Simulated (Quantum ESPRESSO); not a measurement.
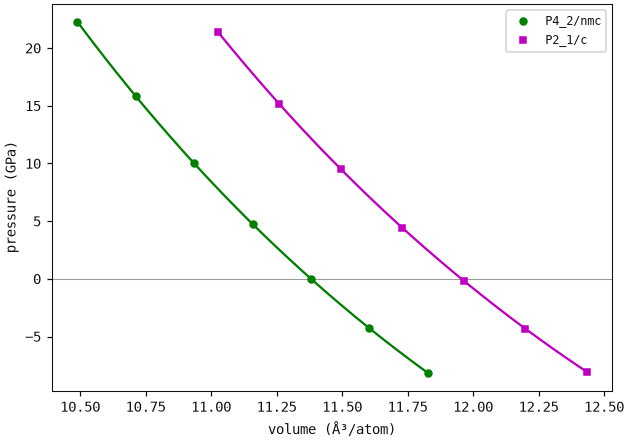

Caption: Pressure against volume, with one curve for each structure, for ZrO₂.

Settings that differ: P4_2/nmc: k mesh 7×7×5; P2_1/c: k mesh 3×3×3.

The fitted equilibrium volumes, smallest first, are P4_2/nmc 11.392, P2_1/c 11.966 Å³/atom. The fitted bulk moduli, smallest first, are P2_1/c 222.3, P4_2/nmc 229.6 GPa. For P4_2/nmc, the pressure falls from 22.30 GPa at volume 10.49 Å³/atom to −8.16 GPa at 11.83 Å³/atom, and changes sign near 11.38 Å³/atom. For P2_1/c, the pressure falls from 21.39 GPa at volume 11.03 Å³/atom to −8.05 GPa at 12.43 Å³/atom, and changes sign near 11.96 Å³/atom.

Computed with Quantum ESPRESSO 7.5: plane-wave DFT, no spin polarisation; energies at scaled volumes of the given cell, shape and fractions fixed, counted from the fit's minimum, third-order Birch-Murnaghan fit. Level: PBE.

| setting | value |
| --- | --- |
| occupations | Fermi–Dirac |
| smearing width | 0.05 eV |
| potentials | SSSP 1.3 efficiency PBE |
| wave cutoff | 748.3 eV |
| density cutoff | 5987 eV |

Note: the atomic fractions, and in a volume scan the shape, are frozen while scaling, which makes layered, chain and framework solids too stiff.

Input of one of the runs behind the figure:
```
&CONTROL
  calculation = 'scf'
  prefix = 'pwscf'
  outdir = './tmp'
  pseudo_dir = './pseudo'
  tprnfor = .true.
  tstress = .true.
  disk_io = 'nowf'
/
&SYSTEM
  ibrav = 0
  nat = 12
  ntyp = 2
  ecutwfc = 55
  ecutrho = 440
  nbnd = 62
  occupations = 'smearing'
  smearing = 'fd'
  degauss = 0.00367493
/
&ELECTRONS
  conv_thr = 2.4d-09
  electron_maxstep = 120
  mixing_beta = 0.5
/
ATOMIC_SPECIES
Zr    91.2240 Zr_pbe_v1.uspp.F.UPF
O     15.9990 O.pbe-n-kjpaw_psl.0.1.UPF
CELL_PARAMETERS angstrom
   5.1487000000    0.0000000000    0.0000000000
   0.0000000000    5.2023000000    0.0000000000
  -0.8477618041    0.0000000000    5.2551587544
ATOMIC_POSITIONS crystal
Zr     0.2762000000    0.4603000000    0.7090000000
Zr     0.7238000000    0.9603000000    0.7910000000
Zr     0.7238000000    0.5397000000    0.2910000000
Zr     0.2762000000    0.0397000000    0.2090000000
O      0.0694000000    0.1685000000    0.8463000000
O      0.9306000000    0.6685000000    0.6537000000
O      0.9306000000    0.8315000000    0.1537000000
O      0.0694000000    0.3315000000    0.3463000000
O      0.4490000000    0.7441000000    0.9792000000
O      0.5510000000    0.2441000000    0.5208000000
O      0.5510000000    0.2559000000    0.0208000000
O      0.4490000000    0.7559000000    0.4792000000
K_POINTS automatic
3 3 3 0 0 0
```

Launched with:
```bash
OMP_NUM_THREADS=1 mpirun -n 2 pw.x -nk 2 -in pw.in > pw.out
```

Timing: of two timed runs behind this (PBE equation of state; inputs of 6 to 12 atoms), the shorter needed 4 min of wall time and the longer 7.9 min, on 2 MPI ranks of Arm Neoverse V1. The hosts were shared with other jobs.
